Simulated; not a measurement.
System: F on a slab of content SnO₂.

Structure:
```
CELL_PARAMETERS angstrom
3.20060 0.00000 0.00000
0.00000 4.76020 0.00000
0.00000 0.00000 28.36840
ATOMIC_POSITIONS crystal
O 0.00000 0.30589 0.29963
Sn 0.50000 0.50000 0.33220
O 0.00000 0.69411 0.36477
O 0.50000 0.19411 0.38353
Sn 0.00000 0.00000 0.41610
O 0.50000 0.80589 0.44867
O 0.00000 0.30589 0.46743
Sn 0.50000 0.49973 0.50000
O 0.00000 0.69538 0.53235
O 0.50000 0.19598 0.55172
Sn 0.00000 0.99946 0.58393
O 0.50000 0.79626 0.61547
O 0.00000 0.28017 0.63824
Sn 0.50000 0.51271 0.66873
O 0.00000 0.63821 0.70529
```

Input of one of the runs behind the figure:
```
crystal:
  lattice:
    - [3.200565096, 0.0, 0.0]
    - [0.0, 4.7602164784, 0.0]
    - [0.0, 0.0, 30.3684108924]
  atoms:
    - { symbol: O, position: [0.0, 0.3058934983, 0.2798961075] }
    - { symbol: Sn, position: [0.5, 0.5, 0.3103220975] }
    - { symbol: O, position: [0.0, 0.6941065017, 0.3407480876] }
    - { symbol: O, position: [0.5, 0.1941065017, 0.3582705818] }
    - { symbol: Sn, position: [0.0, 0.0, 0.3886965719] }
    - { symbol: O, position: [0.5, 0.8058934983, 0.4191225619] }
    - { symbol: O, position: [0.0, 0.3058934983, 0.4366450562] }
    - { symbol: Sn, position: [0.5, 0.4997290174, 0.4670941121] }
    - { symbol: O, position: [0.0, 0.6953796717, 0.4972934107] }
    - { symbol: O, position: [0.5, 0.1959771067, 0.5153845875] }
    - { symbol: Sn, position: [0.0, -0.0005433636, 0.5454732279] }
    - { symbol: O, position: [0.5, 0.7962640729, 0.5749349025] }
    - { symbol: O, position: [0.0, 0.2801680761, 0.5962047295] }
    - { symbol: Sn, position: [0.5, 0.5127074116, 0.6246881316] }
    - { symbol: O, position: [0.0, 0.6382089078, 0.6588408638] }
    - { symbol: F, position: [0.0, 0.6382089078, 0.6996727666], spin: 1.0 }
basis:
  ecutwfc: 500
kpoints:
  mp_grid: { grid: [8, 6, 1] }
hamiltonian:
  xc: r2scan
scf:
  occupations: { method: gaussian, width: 0.05 }
output:
  forces: true
  eigenvalues: true
  populations: true
  write_density: true
  write_potential: true
  elf: true
  volumetric_format: npy
magnetization:
  spin_polarized: true
relax:
  adjacent_minimum: "off"
  f_tol: 0.03
  max_steps: 70
  constraints: [{ sites: [0, 1, 2, 3, 4, 5, 6] }]
efield:
  axis: 3
  dipole_correction: true
  ramp_width: 0.04
```

Run as:
```bash
dft run input.yaml --threads 4 --pin off --max-ram 10240MiB --backend cpu --events-out ev --progress --plain --runs-dir out
```

How it was computed, with an electronic-structure code: adsorption at several starting sites on a slab cut from the named crystal, one adsorbate a surface cell, the lower planes held, the adsorption energy counts from the clean slab and the free, spin-polarised adsorbate, negative where bound, plane waves with PAW datasets, Γ-centred k mesh. Level: r2SCAN, collinear spin.

| setting | value |
| --- | --- |
| crystal formula | SnO2 |
| crystal space group number | 136 |
| Miller index h | 1 |
| Miller index k | 0 |
| Miller index l | 0 |
| top plane | O |
| bottom plane | O |
| planes | 15 |
| surface cell | (1, 1) |
| slab thickness as cut | 11.37 Å |
| vacuum | 17 Å |
| surface area | 15.23 Å² |
| wave cutoff | 500 eV |
| k mesh | 8×6×1 |
| occupations | Gaussian |
| smearing width | 0.05 eV |
| boundary | dipole corrected |
| adsorbate | F |

Sites are named by a rule of distances and placed in fractions of the cell vectors a and b; the slab's top layers relax too; key: 1 = top site at (0.00, 0.64); 2 = hollow site at (0.50, 0.14).

Predict the adsorption energy of each starting site.

The adsorbate slid sideways from no. 1 (by 1.5 Å). Among these starts the lowest is no. 2, at −2.258 eV; no. 1 is 0.702 eV higher.

| starting site | adsorption energy (eV) | height over highest slab atom (Å) | lateral move (Å) | dipole change (e Å) |
| --- | --- | --- | --- | --- |
| no. 1 | −1.556 | 0.731 | 1.46 | −0.030 |
| no. 2 | −2.258 | 0.345 | 0.35 | −0.114 |

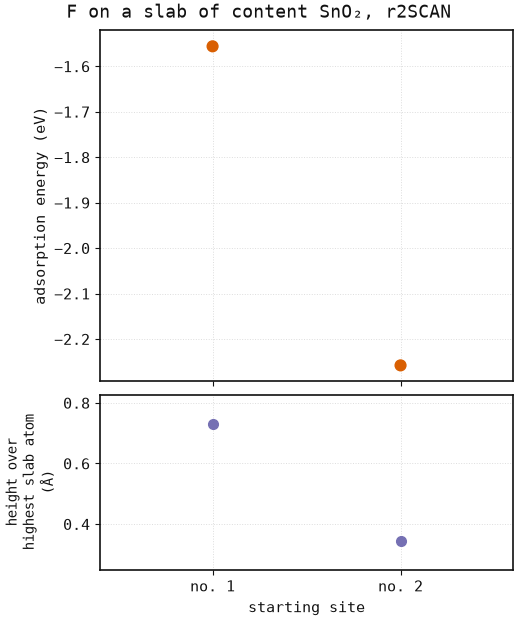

Caveats: starting moments lost; state may not be the lowest; xc potential rough in thin density.

Cost: 3 timed runs behind this (r2SCAN relaxation; inputs of 15 to 16 atoms) took 3 to 55 min of wall time each, on 4 threads of Arm Neoverse V2 or Intel Xeon Platinum 8259CL (Skylake/Cascade Lake). The hosts were shared, and the program was a development build.
